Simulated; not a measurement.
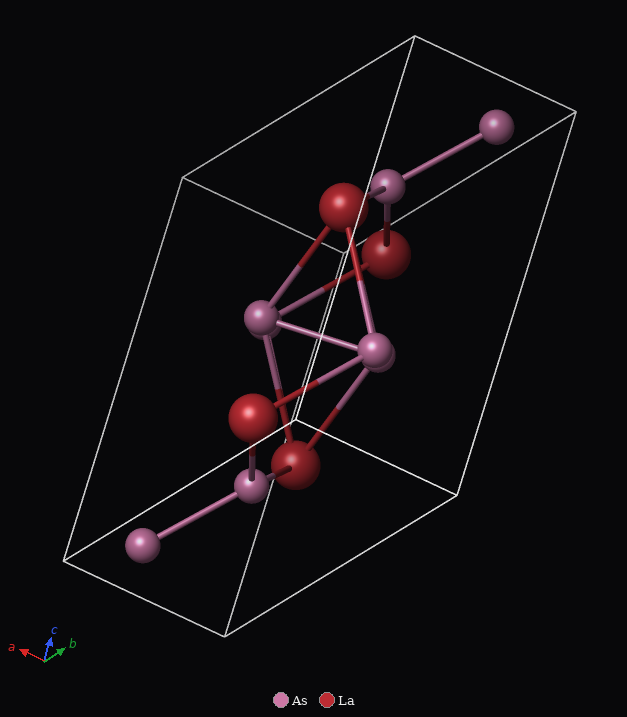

Figure: ball-and-stick view from a general direction. The parallelepiped is the conventional unit cell.

LaAs2, space group P2_1/c (No. 14), a = 4.25 Å, b = 6.97 Å, c = 10.77 Å, α = 90.00°, β = 106.94°, γ = 90.00°.

Results below were computed with DFT r2SCAN, scalar-relativistic, plane waves, PAW; the settings were plane-wave cutoff 500 eV, k-points about 0.26 Å⁻¹ apart, Gaussian smearing of 0.05 eV, no spin polarisation.

**Predict the gap.**

A semiconductor at this level, with a gap of 0.34 eV on the k-mesh (the true edges may lie between mesh points, so the gap can be somewhat smaller).

**State the hydrostatic pressure.**

The computed pressure is -0.4 GPa (stretched: it would shrink).

The structure was taken from a structure listed in the Materials Project. Earlier steps of the study may have refined or changed the cell and positions. A calculation with the program used it as input.

The r2SCAN single point behind this (12 atoms in its input) took 68 s of wall time on 4 threads of Arm Neoverse V2, with a peak memory of 2.5 GiB. The host was shared, so the time is rough. The program was a development build.
